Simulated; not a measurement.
## Electronic structure of BiBrO in real space

Input

```
crystal:
  lattice:
    - [3.8963612608, -0.0059883949, 0.0031328832]
    - [-0.0059883949, 3.9228538225, 0.0517002369]
    - [0.0066806218, 0.1102466046, 8.2183015701]
  atoms:
    - { symbol: Bi, position: [-0.0256143271, 0.5358675571, 0.8217312179] }
    - { symbol: Bi, position: [0.4926218971, 0.0326153463, 0.1585825668] }
    - { symbol: Br, position: [0.4761022923, 0.027300167, 0.6485071241] }
    - { symbol: Br, position: [-0.0092766401, 0.5009914547, 0.334029022] }
    - { symbol: O, position: [-0.0678354819, -0.0584107641, -0.0266648281] }
    - { symbol: O, position: [0.4843698453, 0.5656215988, -0.0141312439] }
kpoints:
  mp_grid: { grid: [4, 4, 2] }
hamiltonian:
  xc: pbesol
scf:
  occupations: { method: fermi_dirac, width: 0.05 }
relax:
  f_tol: 0.01
  cell: {}
  max_steps: 120
output:
  write_density: true
  write_potential: true
  elf: true
  volumetric_format: npy
```

Command:

```sh
dft run input.yaml --threads 2 --pin off --max-ram 2211MiB --backend cpu --events-out ev --progress --plain --runs-dir out
```

Below, planes, directions and counts refer to the conventional cell (a = 3.91 Å, b = 3.91 Å, c = 8.26 Å, α = 89.97°, β = 90.00°, γ = 90.00°).

The fields are those of the relaxed geometry.

Space group P4/nmm (the run itself found P1); a cell that goes back to a database of computed crystals (as listed there, or changed since), not necessarily the ambient phase; started from the database structure prototype, which need not be the ambient phase; changed on purpose from its base cell (shaken).

Theory: DFT, PBEsol, plane waves, PAW.

Core electrons are frozen (PAW), and the valence fields are smoothed inside the atomic spheres.

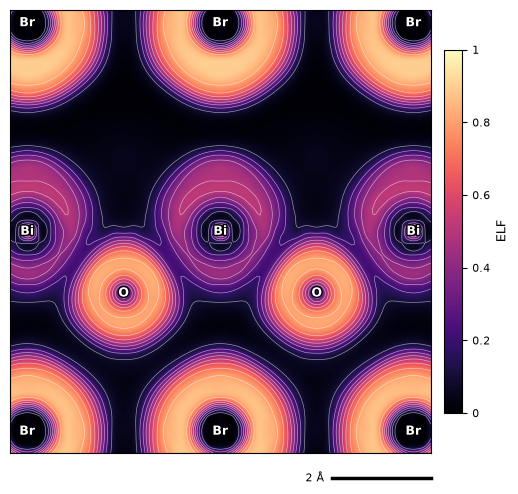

Figure 1. ELF on the (010) plane of the conventional cell.

Q: What do the fields say about this system?

A: Atoms in the plane: Bi, Br and O.
Bi–O (2.32 Å): the ELF peaks at about 0.85 in the valence shell of O, 0.6 Å from its nucleus, and drops to about 0.20 between the two atoms; no localised pair shows between them.
The features right at Bi lie inside the PAW spheres, where the map follows smoothed inner orbitals and isn't to be read closely.

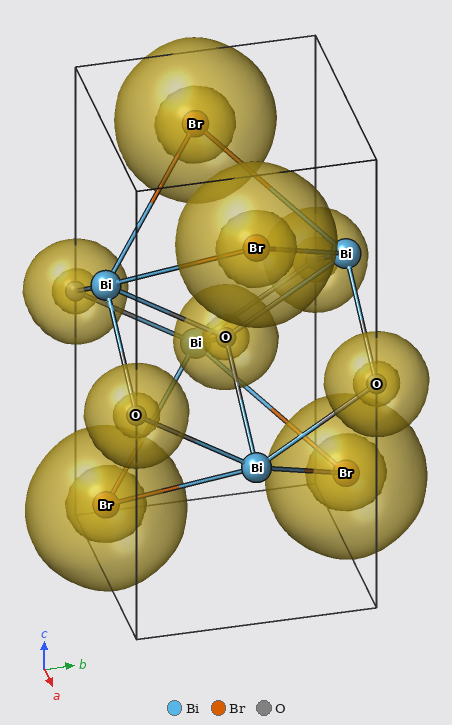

Figure 2. Isosurface of the ELF at 0.7 (yellow), seen at an oblique angle. Core shells and regions of very low density are left out. Sticks mark near contacts.

Q: What do the ELF domains correspond to?

A: At this value the surface marks out two regions wrapped around Br (the valence shell of each) and two regions wrapped around O (the valence shell of each), counted in one cell of 6 atoms. Any copies at cell faces, edges or corners count once.


 Bi–Br (3.16 Å): the ELF is about 0.20 at the midpoint.

Q: Does the calculation give a band gap?

A: It is gapped, with a Kohn–Sham gap of 2.2 eV at the computed k-points (the band edges may lie off the mesh, which would make the gap smaller).

Run time: the PBEsol relaxation behind this (6 atoms in its input) took 23 s (wall time) on 2 threads of Intel Xeon Platinum 8488C (Sapphire Rapids), with a peak memory of 0.47 GiB. The host was shared with other jobs. The program was a development build.
